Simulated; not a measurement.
**Run report: AlCu3, single-point calculation**

AlCu3 (Pm-3m, 4 atoms in the cell), computed with DFT r2SCAN, scalar-relativistic, plane waves, PAW, no spin polarisation.

The structure derives from a Materials Project entry. It belongs to a series of runs on one base structure; here: volume × 0.91. Figures and captions count atoms from 1; the log counts them from 0 in places.

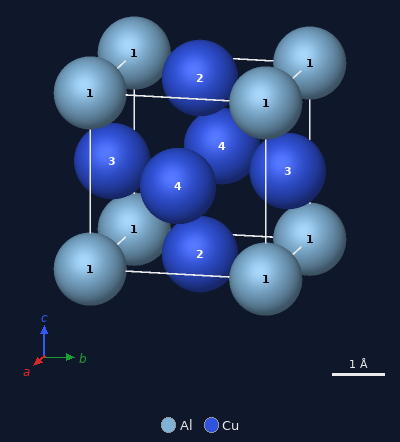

*The input geometry (spheres-only view of the cell of the calculation, seen slightly off an axis; atoms are numbered from 1 in the order of the input). An atom can appear more than once, as a periodic image.*

### The input
```yaml
crystal:
  lattice:
    - [3.529109794, 0.0, 0.0]
    - [0.0, 3.529109794, 0.0]
    - [0.0, 0.0, 3.529109794]
  atoms:
    - { symbol: Al, position: [0.0, 0.0, 0.0] }
    - { symbol: Cu, position: [0.5, 0.5, 0.0] }
    - { symbol: Cu, position: [0.5, 0.0, 0.5] }
    - { symbol: Cu, position: [0.0, 0.5, 0.5] }
basis:
  ecutwfc: 500
kpoints:
  mp_grid: { grid: [12, 12, 12] }
hamiltonian:
  xc: r2scan
scf:
  occupations: { method: gaussian, width: 0.1 }
output:
  forces: true
  stress: true
  eigenvalues: true
  write_density: true
  write_potential: true
  elf: true
  volumetric_format: npy
```

Run as:
```bash
dft run input.yaml --threads 1 --pin off --max-ram 2560MiB --backend cpu --events-out ev --progress --plain --runs-dir out
```

### What the program printed
```
Engine: dft, x86_64-unknown-linux-gnu
Pseudopotentials: kind: paw
Pseudopotential: Al, paw, valence charge 3, recommended cutoff 500 eV (meta_gga), Al.paw
Pseudopotential: Cu, paw, valence charge 19, recommended cutoff 500 eV (meta_gga), Cu.paw
Functional definition: r2SCAN
  parameter k0 = 0.174
  parameter k1 = 0.065
  parameter a1 = 4.9479
  exchange = r2scan_x(k0 = k0, k1 = k1, a1 = a1)
  correlation = r2scan_c
Crystal: 4 atoms, lattice volume = 43.954 Å³
Basis set: ecut = 500 eV, 1141 PW (Γ), exchange–correlation on 108×108×108 points (64 copies of the dense FFT grid, shifted against one another)
Bands: 36, of which v1, the nominal top of the filled ones, is band 30 counted from 1 (29 counted from 0)
Symmetry: 48 space group operations
Space group: Pm-3m (ITA 221), of the structure as read, at distance tolerance 3.5e-5 Å
k-points: 84 of 1728
Non-local potential: Al, projectors of the file, l = 0: 2, l = 1: 2, l = 2: 1
Non-local potential: Cu, projectors of the file, l = 0: 3, l = 1: 2, l = 2: 3, l = 3: 1
PAW form: soft (Blöchl's): semilocal exchange-correlation on the pseudo side does not see the compensation charge
PAW frozen core: Al, regenerated for the run's functional (the file was generated under x = pbe(κ = 0.804, μ = 0.2195149727645171), c = pbe(β = 0.06672455060314922))
PAW frozen core: Cu, regenerated for the run's functional (the file was generated under x = pbe(κ = 0.804, μ = 0.2195149727645171), c = pbe(β = 0.06672455060314922))
PAW one-centre angular grid: Al, 302 points (default); XC on 160 Gauss nodes
PAW one-centre angular grid: Cu, 590 points (default); XC on 160 Gauss nodes
Initial density: superposition of atomic densities (neutral atoms: chi_scale 0, normalization atom), corrected by the library's trained network
Initial wavefunctions: pseudopotential atomic-orbital guess
Functional: x = r2scan, c = r2scan; τ floored in thin density (d = 2e-4 eV/Å³)
SCF iter   1: F=—  HF=-20434.718171 eV  |F-HF|=—  |Δ(HF+E_count)|=         —  Δρ=3.83e-2  dr2=3.80e-1  dr2_τ=1.04e-2  ethr=1.77e-3  ⟨swp⟩=5.3  Hψ=10824  notcnv=0  defer=22
preconditioner: auto → Resta (q_TF=auto, 2.874 Å⁻¹)  ε∞=11.6  [insulator: Δε(μ)=0.131 eV  Ē_g=10.302 eV  σ=0.100 eV  W_gap=0.56  n_scr=18 (ndim 8)  ℏωp=33.6 eV  f_vac=0.002  D(μ)=0.85/eV (n_scr^D=6)  ε∞_Penn≈11.6]
SCF iter   2: F=—  HF=-20434.703766 eV  |F-HF|=—  |Δ(HF+E_count)|=   1.44e-2  Δρ=1.58e-2  dr2=4.74e-2  dr2_τ=3.51e-3  ethr=6.34e-4  ⟨swp⟩=2.0  Hψ=5475  notcnv=0  defer=116
preconditioner: auto → Kerker (q_TF=auto, 2.874 Å⁻¹)  [metal: Δε(μ)=0.032 eV  Ē_g=10.048 eV  σ=0.100 eV  W_gap=0.18  n_scr=18 (ndim 8)  ℏωp=33.6 eV  f_vac=0.002  D(μ)=1.26/eV (n_scr^D=6)]
SCF iter   3: F=—  HF=-20434.671802 eV  |F-HF|=—  |Δ(HF+E_count)|=   3.20e-2  Δρ=8.27e-3  dr2=2.29e-2  dr2_τ=1.06e-4  ethr=7.91e-5  ⟨swp⟩=2.0  Hψ=5696  notcnv=0  defer=116
SCF iter   4: F=—  HF=-20434.666006 eV  |F-HF|=—  |Δ(HF+E_count)|=   5.80e-3  Δρ=1.14e-3  dr2=6.39e-4  dr2_τ=2.16e-5  ethr=3.82e-5  ⟨swp⟩=1.4  Hψ=3736  notcnv=0  defer=116
SCF iter   5: F=—  HF=-20434.666417 eV  |F-HF|=—  |Δ(HF+E_count)|=   4.11e-4  Δρ=5.93e-4  dr2=1.89e-4  dr2_τ=1.59e-6  ethr=1.07e-6  ⟨swp⟩=2.0  Hψ=4470  notcnv=0  defer=116
SCF iter   6: F=—  HF=-20434.666388 eV  |F-HF|=—  |Δ(HF+E_count)|=   2.98e-5  Δρ=2.29e-4  dr2=2.05e-5  dr2_τ=1.04e-7  ethr=3.15e-7  ⟨swp⟩=2.1  Hψ=4196  notcnv=0  defer=116
SCF iter   7: F=—  HF=-20434.666375 eV  |F-HF|=—  |Δ(HF+E_count)|=   1.30e-5  Δρ=3.63e-5  dr2=4.38e-7  dr2_τ=4.99e-9  ethr=3.42e-8  ⟨swp⟩=2.0  Hψ=3831  notcnv=0  defer=116
SCF iter   8: F=-20434.666375 eV  HF=-20434.666375 eV  |F-HF|=4.41e-9  |Δ(HF+E_count)|=   6.64e-8  Δρ=6.92e-6  dr2=2.03e-8  dr2_τ=1.66e-10  ethr=1.67e-10  ⟨swp⟩=11.3  Hψ=20894  notcnv=0
SCF 1 converged in 8 iterations: F = -20434.666375 eV  dr2 = 2.03e-8
  greatest PAW one-centre occupation: 1.000 electrons in one spin orbital (limit 2), on the Cu atom at site 3 (counted from 0), in its partial waves of l = 0
SCF converged after 8 iterations
Free energy (F): -20434.666375 eV
Harris-Foulkes:  -20434.666375 eV  (|F-HF|=4.41e-9)
Internal energy: -20434.660660 eV  (E = F + TS)
E sigma→0 (E₀):  -20434.663517 eV
Entropy (-TS):   -0.005715 eV (-1.429 meV/atom)
Fermi energy:    17.113077 eV
--- Per-component energies (eV) ---
  E_band       = -1142.266994
  E_kinetic    = 930.131544
  E_local      = -13500.229415  (includes V_loc(G=0)·N_el)
  E_nonlocal   = 1187.968869
  E_hartree    = 6043.741387
  E_xc         = -293.825905
  E_vxc        = -414.530501  (∫ρ·V_xc dr)
  E_paw        = -5499.959917  (= ΣΔE_a)
  E_vpaw       = -1462.443383  (= ΣTr[D̂ρ^β])
  E_aug_tail   = 0.000458  (compensation charges beyond the density's cutoff)
  E_vtau       = 29.339788  (kinetic-family band-sum trace: ∫τ·v_τ [+ j·A + Jᵃ·Aᵃ] dr)
  E_ewald      = -9301.524249
  E_core_change = -0.963432  (= ΣΔE_core)
  E_smearing   = -0.005715  (= −TS)
  E_closure    = -0.000000  (closes the sum)
  Σ components = -20434.666375   (vs F -20434.666375, Δ=0.00e0)
--- Forces (eV/Å), atoms counted from 1 ---
  atom   1  Al    -0.00000000     0.00000000     0.00000000
  atom   2  Cu     0.00000000     0.00000000     0.00000000
  atom   3  Cu     0.00000000    -0.00000000     0.00000000
  atom   4  Cu     0.00000000     0.00000000     0.00000000
  max |Σ_I F_I| component: 2.47e-28 eV/Å
--- Stress (GPa, compression-positive) ---
       17.814229      -0.000000       0.000000
       -0.000000      17.814229       0.000000
        0.000000       0.000000      17.814229
  P = ⅓ Tr σ = 17.8142 GPa (178.142 kbar)
--- Band table (eV; the first three rows and the last of 84) ---
  k-point 0: bands = ["-100.1789", "-100.1592", "-100.1592", "-56.0447", "-56.0447", "-56.0447", "-56.0131", "-56.0131", "-56.0131", "-55.8872", "-55.8872", "-55.8872", "5.1583", "10.9188", "11.5664", "11.5664", "11.9263", "11.9263", "11.9263", "13.6152", "13.6152", "13.6152", "14.3186", "14.3186", "14.6061", "14.9121", "14.9121", "14.9121", "16.6795", "16.6795", "16.6795", "22.0501", "22.0501", "23.3757", "28.9996", "28.9996"]
  k-point 1: bands = ["-100.1786", "-100.1595", "-100.1592", "-56.0440", "-56.0440", "-56.0438", "-56.0134", "-56.0134", "-56.0132", "-55.8883", "-55.8877", "-55.8877", "5.2488", "10.9456", "11.5259", "11.6169", "11.9399", "11.9399", "11.9455", "13.5848", "13.5848", "13.5953", "14.2816", "14.3196", "14.5791", "14.7692", "14.7692", "14.9122", "16.2102", "16.9247", "16.9247", "22.0559", "22.4429", "23.6743", "28.3789", "28.3789"]
  k-point 2: bands = ["-100.1777", "-100.1603", "-100.1592", "-56.0419", "-56.0419", "-56.0411", "-56.0141", "-56.0141", "-56.0133", "-55.8914", "-55.8891", "-55.8891", "5.5185", "10.9841", "11.4073", "11.7625", "11.9793", "11.9793", "12.0006", "13.4995", "13.4995", "13.5382", "14.1666", "14.3195", "14.4841", "14.4841", "14.5011", "14.9124", "15.2641", "17.5164", "17.5164", "22.0734", "22.8903", "24.8559", "26.9154", "26.9154"]
  k-point 83: bands = ["-100.1657", "-100.1657", "-100.1657", "-56.0631", "-56.0631", "-56.0631", "-55.9882", "-55.9790", "-55.9790", "-55.9790", "-55.8637", "-55.8637", "9.8819", "11.3197", "11.3197", "11.3197", "13.0182", "13.0182", "13.0182", "13.5971", "13.5971", "13.5971", "13.6774", "13.6774", "13.6774", "13.8703", "13.8703", "14.7015", "14.7015", "14.7015", "15.2945", "19.1829", "19.3084", "19.3084", "19.3084", "35.3499"]
```

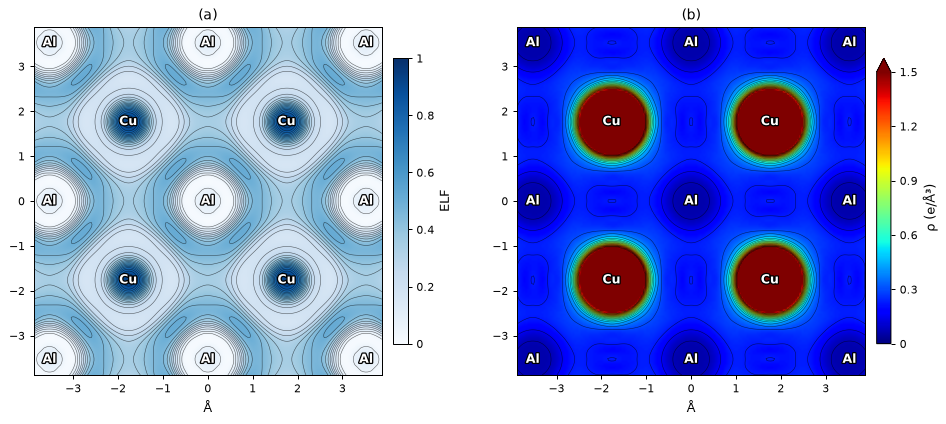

*(a) electron localisation function; (b) valence charge density (pseudo) on the (010) plane of the conventional cell.*

Al–Cu (2.50 Å): ρ is about 0.3 e/Å³ halfway; the ELF is about 0.40 at the midpoint (nearly free electrons, as in a simple metal). Away from the nuclei the density in this plane falls to 0.19 e/Å³ at its lowest. The strong features right at Cu lie inside the PAW spheres (semicore, d or f shells) and say nothing about bonding. The fields are those of the smooth PAW valence density.

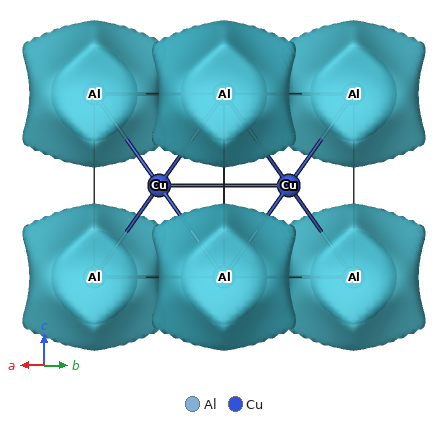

*Isosurface of the electron localisation function at 0.4 (cyan), seen along [110]. Core shells and regions of very low density are left out. Sticks mark near contacts. The outline is the cell set on symmetry axes.*

Values along some short contacts: Al–Cu (2.50 Å): the ELF is about 0.40 at the midpoint (metallic bonding. Cu–Cu (2.50 Å): the ELF is about 0.25 at the midpoint (no localised pair between them).

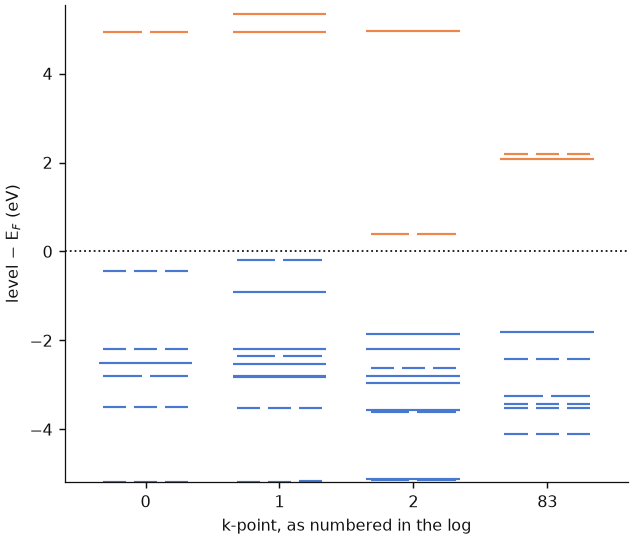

*Kohn–Sham levels near the Fermi level (dotted) at the few k-points that the log prints; levels within 0.02 eV of each other stand side by side.*

The system is metallic on the full mesh.

### Summary

| quantity | value |
| --- | --- |
| outcome | converged |
| space group (tolerance 0.01 Å) | Pm-3m (221) |
| electrons treated | 60 |
| free energy | −20434.6664 eV |
| Fermi energy | 17.113 eV |
| gap on the k-point mesh | none (metallic) |
| pressure | 17.81 GPa |
| largest force (length of the vector) | under 0.001 eV/Å |
| hardware | 1 thread of Intel Xeon @ 2.50GHz (Skylake/Cascade Lake), 189 GiB of memory available, shared host |
| wall time | 33 s |
| peak memory | 0.5 GiB |

### Remarks

The cell is under a pressure of 17.8 GPa at this level, so it is not at its volume of zero pressure.
